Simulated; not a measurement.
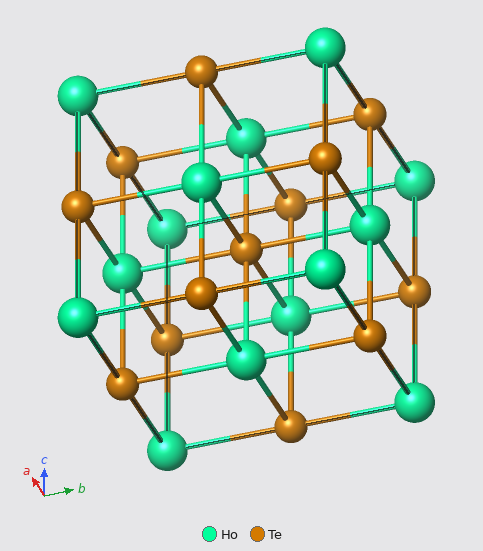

The crystal in a ball-and-stick representation, seen from a general direction. The parallelepiped is the conventional unit cell.

> Work out the formula from the picture.

HoTe. The cell holds 4 Ho, 4 Te, counting shared atoms by their share.

> Which space group does it belong to?

Fm-3m (No. 225), with Ho on 4a and Te on 4b.

> Identify the structure type.

Rock salt (NaCl type).

Where the cell comes from: a structure as deposited in the Crystallography Open Database. No relaxation was applied. The program was used for an electronic-structure calculation on it.

At this level of theory the cell isn't at rest (compressed, at 11 GPa), so its distances can differ from those at equilibrium, the more so the softer the solid.

Run time: the run behind this (4 atoms in its input) needed 4 min on one thread (processor not recorded). The program was a development build.
